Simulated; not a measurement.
# What a change does: single-point calculation on Ta

System: Ta (P6₃22, 8 atoms in the cell).
Method of run A: DFT PBEsol, scalar-relativistic, plane waves, PAW, no spin polarisation.

The structure derives from a Materials Project entry. Text and figures count atoms from 1; the logs count them from 0 in places.

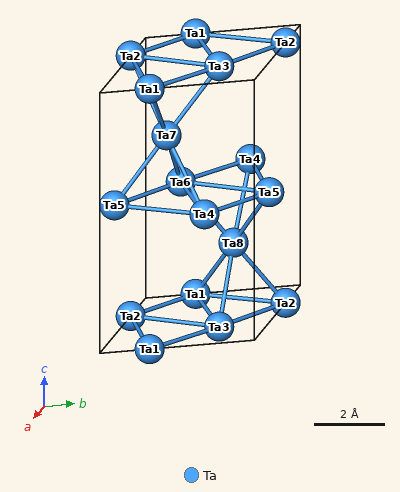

Fig. 1: The structure (ball-and-stick view of the cell of the calculation, seen at an oblique angle; atoms are numbered from 1 in the order of the input). An atom can appear more than once, as a periodic image. Near neighbours in the periodic cell (some may lie outside the picture): Ta has 8 Ta at 2.54 to 2.68 Å; Ta has 6 Ta at 2.54 Å.

Input, run A:
```yaml
crystal:
  lattice:
    - [4.5728176551, 0.0, 0.0]
    - [-2.2864088276, 3.9601762562, 0.0]
    - [0.0, 0.0, 8.0336351708]
  atoms:
    - { symbol: Ta, position: [0.0, 0.3231711746, 0.0] }
    - { symbol: Ta, position: [0.3231711746, 0.0, 0.0] }
    - { symbol: Ta, position: [0.6768288254, 0.6768288254, 0.0] }
    - { symbol: Ta, position: [1.0, 0.6768288254, 0.5] }
    - { symbol: Ta, position: [0.6768288254, 0.0, 0.5] }
    - { symbol: Ta, position: [0.3231711746, 0.3231711746, 0.5] }
    - { symbol: Ta, position: [0.6666666667, 0.3333333333, 0.75] }
    - { symbol: Ta, position: [0.3333333333, 0.6666666667, 0.25] }
basis:
  ecutwfc: 420
kpoints:
  mp_grid: { grid: [12, 12, 6] }
hamiltonian:
  xc: pbesol
scf:
  occupations: { method: gaussian, width: 0.15 }
output:
  forces: true
  stress: true
  eigenvalues: true
```

Command:
```bash
dft run input.yaml --threads 2 --pin off --max-ram 5120MiB --backend cpu --events-out ev --progress --plain --runs-dir out
```

Hardware: 2 threads of Intel Xeon (Granite Rapids), 32 GiB of memory available, shared host.

Output, shortened to warnings, some set-up lines, iterations and results (run A):
```
Basis set: ecut = 420 eV, 2877 PW (Γ), exchange–correlation on 64×64×108 points (8 copies of the dense FFT grid, shifted against one another)
Symmetry: 12 space group operations
k-points: 76 of 864 (time reversal used)
Initial density: superposition of atomic densities (neutral atoms: chi_scale 0, normalization atom), corrected by the library's trained network
[...]
SCF iter   1: F=—  HF=-78436.926531 eV  |F-HF|=—  |Δ(HF+E_count)|=         —  Δρ=7.87e-3  dr2=1.23e-1  ethr=1.77e-3  ⟨swp⟩=6.6  Hψ=19371  notcnv=0
SCF iter   2: F=—  HF=-78436.909134 eV  |F-HF|=—  |Δ(HF+E_count)|=   1.74e-2  Δρ=4.36e-3  dr2=4.03e-2  ethr=1.18e-4  ⟨swp⟩=2.0  Hψ=6051  notcnv=0
SCF iter   3: F=—  HF=-78436.899609 eV  |F-HF|=—  |Δ(HF+E_count)|=   9.52e-3  Δρ=1.40e-3  dr2=6.24e-3  ethr=3.88e-5  ⟨swp⟩=2.0  Hψ=5930  notcnv=0
SCF iter   4: F=—  HF=-78436.898309 eV  |F-HF|=—  |Δ(HF+E_count)|=   1.30e-3  Δρ=4.49e-4  dr2=3.82e-4  ethr=6.00e-6  ⟨swp⟩=2.0  Hψ=6092  notcnv=0
SCF iter   5: F=—  HF=-78436.898220 eV  |F-HF|=—  |Δ(HF+E_count)|=   8.87e-5  Δρ=1.06e-4  dr2=1.71e-5  ethr=3.67e-7  ⟨swp⟩=2.0  Hψ=6078  notcnv=0
SCF iter   6: F=—  HF=-78436.898270 eV  |F-HF|=—  |Δ(HF+E_count)|=   5.01e-5  Δρ=3.77e-5  dr2=1.80e-6  ethr=1.65e-8  ⟨swp⟩=2.0  Hψ=6062  notcnv=0
SCF iter   7: F=-78436.898271 eV  HF=-78436.898271 eV  |F-HF|=5.34e-9  |Δ(HF+E_count)|=   3.50e-7  Δρ=5.47e-6  dr2=3.52e-8  ethr=9.62e-11  ⟨swp⟩=10.8  Hψ=23179  notcnv=0
SCF 1 converged in 7 iterations: F = -78436.898271 eV  dr2 = 3.52e-8
SCF converged after 7 iterations
Free energy (F): -78436.898271 eV
Harris-Foulkes:  -78436.898271 eV  (|F-HF|=5.34e-9)
Internal energy: -78436.805337 eV  (E = F + TS)
E sigma→0 (E₀):  -78436.851804 eV
Entropy (-TS):   -0.092934 eV (-11.617 meV/atom)
Fermi energy:    18.398222 eV
--- Per-component energies (eV) ---
  E_band       = -885.639817
  E_kinetic    = 2987.118134
  E_local      = -5833.228456  (includes V_loc(G=0)·N_el)
  E_nonlocal   = 172.128761
  E_hartree    = 2186.210024
  E_xc         = -1748.969310
  E_vxc        = -1647.680153  (∫ρ·V_xc dr)
  E_paw        = -66193.734573  (= ΣΔE_a)
  E_vpaw       = -936.402293  (= ΣTr[D̂ρ^β])
  E_aug_tail   = 0.001193  (compensation charges beyond the density's cutoff)
  E_ewald      = -10008.040283
  E_core_change = 1.709172  (= ΣΔE_core)
  E_smearing   = -0.092934  (= −TS)
  E_closure    = 0.000000  (closes the sum)
  Σ components = -78436.898271   (vs F -78436.898271, Δ=0.00e0)
--- Forces (eV/Å), atoms counted from 1 ---
  atom   1  Ta     0.12368415    -0.21422724    -0.00000000
  atom   2  Ta    -0.24736831    -0.00000000    -0.00000000
  atom   3  Ta     0.12368415     0.21422724    -0.00000000
  atom   4  Ta    -0.12368415     0.21422724    -0.00000000
  atom   5  Ta     0.24736831     0.00000000     0.00000000
  atom   6  Ta    -0.12368415    -0.21422724     0.00000000
  atom   7  Ta    -0.00000000    -0.00000000     0.00000000
  atom   8  Ta     0.00000000    -0.00000000     0.00000000
  max |Σ_I F_I| component: 7.63e-17 eV/Å
--- Stress (GPa, compression-positive) ---
       46.744990      -0.000000      -0.000000
        0.000000      46.744990       0.000000
       -0.000000       0.000000      32.954411
  P = ⅓ Tr σ = 42.1481 GPa (421.481 kbar)
```

For run B the input was changed thus:
```diff
-  xc: pbesol
+  xc: lda
```

What does this change do to the results?

The total energies belong to different methods, so their difference says nothing on which is more stable or more accurate. The pressure goes from 42.15 to 36.83 GPa. The largest force goes from 0.247 to 0.204 eV/Å. The functional changes from PBEsol to LDA. Along LDA, PBEsol, PBE and RPBE the binding weakens and the preferred volume grows, so the same cell is under more pressure with the later ones. The number of SCF iterations is the same.

Output, shortened to warnings, some set-up lines, iterations and results (run B):
```
Basis set: ecut = 420 eV, 2877 PW (Γ)
Symmetry: 12 space group operations
k-points: 76 of 864 (time reversal used)
Initial density: superposition of atomic densities (neutral atoms: chi_scale 0, normalization atom), corrected by the library's trained network
[...]
SCF iter   1: F=—  HF=-77446.784860 eV  |F-HF|=—  |Δ(HF+E_count)|=         —  Δρ=8.78e-3  dr2=1.77e-1  ethr=1.77e-3  ⟨swp⟩=6.5  Hψ=19277  notcnv=0
SCF iter   2: F=—  HF=-77446.754864 eV  |F-HF|=—  |Δ(HF+E_count)|=   3.00e-2  Δρ=5.12e-3  dr2=6.80e-2  ethr=1.71e-4  ⟨swp⟩=1.6  Hψ=5632  notcnv=0
SCF iter   3: F=—  HF=-77446.733422 eV  |F-HF|=—  |Δ(HF+E_count)|=   2.14e-2  Δρ=1.00e-3  dr2=2.62e-3  ethr=6.54e-5  ⟨swp⟩=2.0  Hψ=6008  notcnv=0
SCF iter   4: F=—  HF=-77446.732616 eV  |F-HF|=—  |Δ(HF+E_count)|=   8.06e-4  Δρ=3.05e-4  dr2=1.77e-4  ethr=2.52e-6  ⟨swp⟩=2.0  Hψ=6120  notcnv=0
SCF iter   5: F=—  HF=-77446.732593 eV  |F-HF|=—  |Δ(HF+E_count)|=   2.31e-5  Δρ=7.57e-5  dr2=6.93e-6  ethr=1.70e-7  ⟨swp⟩=2.0  Hψ=5883  notcnv=0
SCF iter   6: F=—  HF=-77446.732618 eV  |F-HF|=—  |Δ(HF+E_count)|=   2.48e-5  Δρ=9.36e-6  dr2=1.14e-7  ethr=6.66e-9  ⟨swp⟩=1.9  Hψ=5357  notcnv=0
SCF iter   7: F=-77446.732618 eV  HF=-77446.732618 eV  |F-HF|=1.64e-9  |Δ(HF+E_count)|=   2.89e-8  Δρ=1.90e-6  dr2=6.88e-9  ethr=9.62e-11  ⟨swp⟩=11.9  Hψ=19258  notcnv=0
SCF 1 converged in 7 iterations: F = -77446.732618 eV  dr2 = 6.88e-9
SCF converged after 7 iterations
Free energy (F): -77446.732618 eV
Harris-Foulkes:  -77446.732618 eV  (|F-HF|=1.64e-9)
Internal energy: -77446.639303 eV  (E = F + TS)
E sigma→0 (E₀):  -77446.685960 eV
Entropy (-TS):   -0.093315 eV (-11.664 meV/atom)
Fermi energy:    18.220929 eV
--- Per-component energies (eV) ---
  E_band       = -904.995880
  E_kinetic    = 2989.107946
  E_local      = -5864.337642  (includes V_loc(G=0)·N_el)
  E_nonlocal   = 196.499206
  E_hartree    = 2191.682803
  E_xc         = -1748.704784
  E_vxc        = -1650.229187  (∫ρ·V_xc dr)
  E_paw        = -65204.918981  (= ΣΔE_a)
  E_vpaw       = -959.404371  (= ΣTr[D̂ρ^β])
  E_aug_tail   = 0.001209  (compensation charges beyond the density's cutoff)
  E_ewald      = -10008.040283
  E_core_change = 2.071222  (= ΣΔE_core)
  E_smearing   = -0.093315  (= −TS)
  E_closure    = 0.000000  (closes the sum)
  Σ components = -77446.732618   (vs F -77446.732618, Δ=0.00e0)
--- Forces (eV/Å), atoms counted from 1 ---
  atom   1  Ta     0.10182501    -0.17636609     0.00000000
  atom   2  Ta    -0.20365001    -0.00000000     0.00000000
  atom   3  Ta     0.10182501     0.17636609     0.00000000
  atom   4  Ta    -0.10182501     0.17636609    -0.00000000
  atom   5  Ta     0.20365001     0.00000000    -0.00000000
  atom   6  Ta    -0.10182501    -0.17636609     0.00000000
  atom   7  Ta    -0.00000000     0.00000000     0.00000000
  atom   8  Ta     0.00000000     0.00000000     0.00000000
  max |Σ_I F_I| component: 1.85e-17 eV/Å
--- Stress (GPa, compression-positive) ---
       41.034506       0.000000       0.000000
       -0.000000      41.034506       0.000000
        0.000000      -0.000000      28.420185
  P = ⅓ Tr σ = 36.8297 GPa (368.297 kbar)
```

The two runs side by side:

| quantity | run A | run B |
| --- | --- | --- |
| outcome | converged | converged |
| free energy per atom (eV) | −9804.6123 | −9680.8416 |
| energy per atom, smearing taken to zero (eV) | −9804.6065 | −9680.8357 |
| gap on the mesh (eV) | 0.00 | 0.00 |
| pressure (GPa) | 42.15 | 36.83 |
| largest force (eV/Å) | 0.247 | 0.204 |
| SCF iterations | 7 | 7 |
| irreducible k-points | 76 | 76 |
| plane waves at Γ | 2877 | 2877 |
| wall time (shared host) | 14 s | 14 s |

For both runs: Spin–orbit coupling is left out, which matters for Ta. For run A: The cell is under a pressure of 42 GPa at this level, so it is not at its volume of zero pressure. For run B: The cell is under a pressure of 37 GPa at this level, so it is not at its volume of zero pressure.
